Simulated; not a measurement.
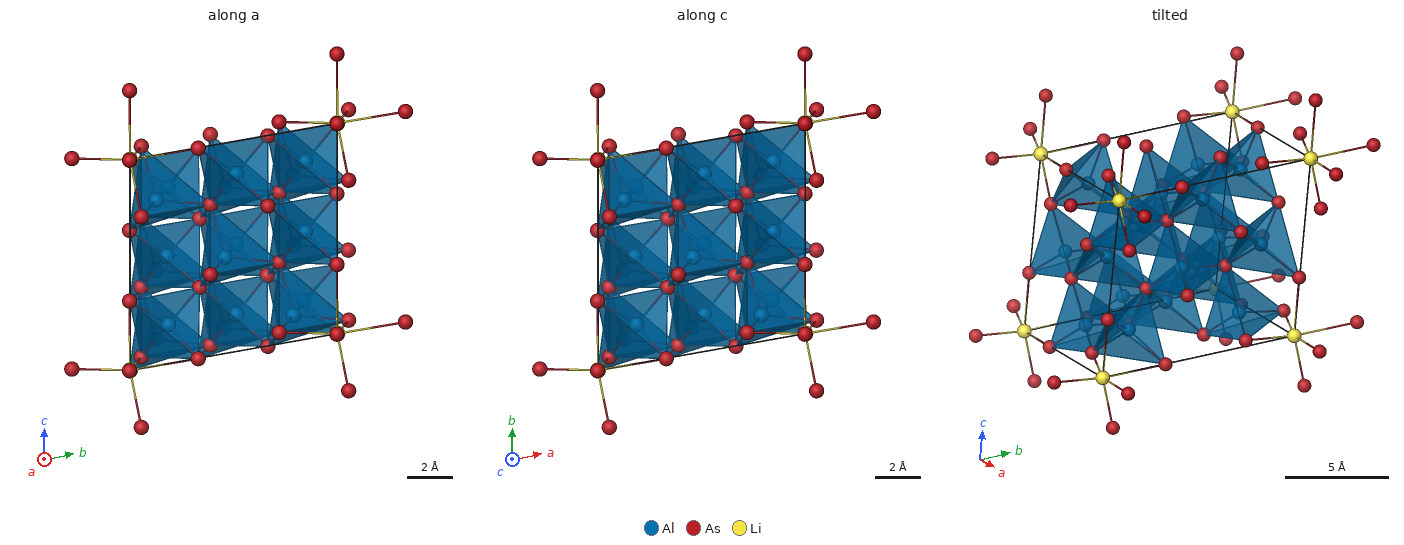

The crystal in a polyhedral representation, seen along the a axis, along the c axis and slightly off an axis. Atoms at the boundary of the simulation cell (the box) are drawn once for each face, edge or corner they touch. A few atoms beyond the faces are included.

Explain the picture.

- Composition: LiAl18As18.
- Counting shared atoms by their share gives 1 Li, 18 Al, 18 As, or 37 atoms.

It goes back to a structure listed in the Materials Project, repeated into a supercell with a point defect put in. The atoms were relaxed in a fixed cell with the program, DFT PBE, scalar-relativistic, plane waves, PAW.

Time and hardware: the PBE relaxation behind this (37 atoms in its input) took 55 s on 4 threads of Intel Xeon at 2.8 GHz (Skylake/Cascade Lake), with a peak memory of 3.2 GiB. The host was shared, and the program was a development build.
